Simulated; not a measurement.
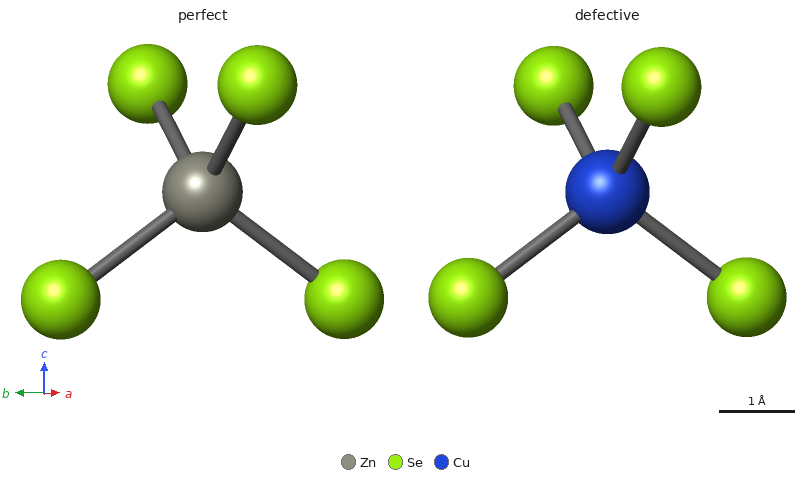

Left: perfect ZnSe. Right: the same region with one point defect, after relaxing the atoms in a supercell of 32 sites. A ball-and-stick model of the atoms within 3.3 Å of one point, seen from a free direction.

All numbers below come from DFT PBE, scalar-relativistic, plane waves, PAW. (plane-wave cutoff 420 eV; k-point mesh 2 × 2 × 2; occupations gaussian; smearing width 0.01 eV; mesh shifted by (0.5, 0.5, 0.5); collinear spin) The cell is small and the k-mesh coarse, so the numbers are rough. The axes drawn are those of the host's conventional cell.

### Which defect is it?

A zinc atom is replaced by copper.

The charge state of the cell is 0.

### How does the lattice respond?

In the host the Zn atom has 4 Se at 2.48 Å; the Cu atom ends with 4 Se at 2.44 Å. Of the host's atoms, a selenium atom moves furthest from its site, by 0.04 Å. Relaxing the atoms from the host's sites lowers the energy by 0.03 eV. At a tolerance of 0.02 Å the relaxed supercell has space group I-43m.

Wall-clock times with 32 atoms in the input, where recorded: PBE single point, 12 s; PBE relaxation, 2.9 min. They ran on 4 threads of Intel Xeon Platinum 8488C (Sapphire Rapids). The times give a sense of scale, and aren't a controlled comparison. The machines were shared, so the times are rough. The program was a development build.
